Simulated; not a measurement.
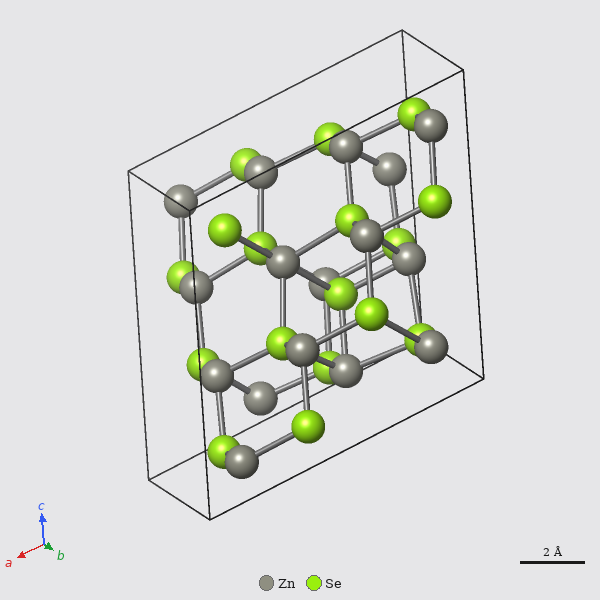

This ball-and-stick model is shown from a general direction. The supercell is drawn as a box. The host is ZnSe, in a cell of 32 sites, and the cell carries a charge of -1.

Where does the cell differ from the host, and how?

An interstitial selenium atom. It is bonded to four Zn in a tetrahedral arrangement at about 2.5 Å.

Calculation details: DFT PBE, scalar-relativistic, plane waves, PAW; 420 eV cutoff, a 2×2×2 mesh of k-points, Gaussian smearing of 0.01 eV, collinear spins.

Does the defective cell carry a moment?

Yes, a net moment of 1.0 μB per cell in this solution, though bands are partly filled on the k-mesh, so it needn't be a moment of the defect.

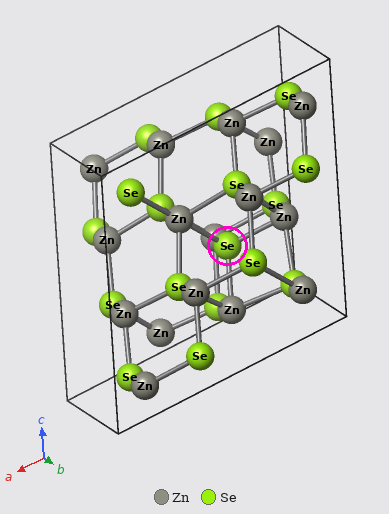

The same cell with a ring at the defect's site.

The atoms were relaxed in the host's cell with the program, DFT PBE, scalar-relativistic, plane waves, PAW.

The PBE relaxation behind this (33 atoms in its input) took 91 s on 4 threads of Intel Xeon at 2.6 GHz (Ice Lake), with a peak memory of 4 GiB. The machine was shared with other jobs. The program was a development build.
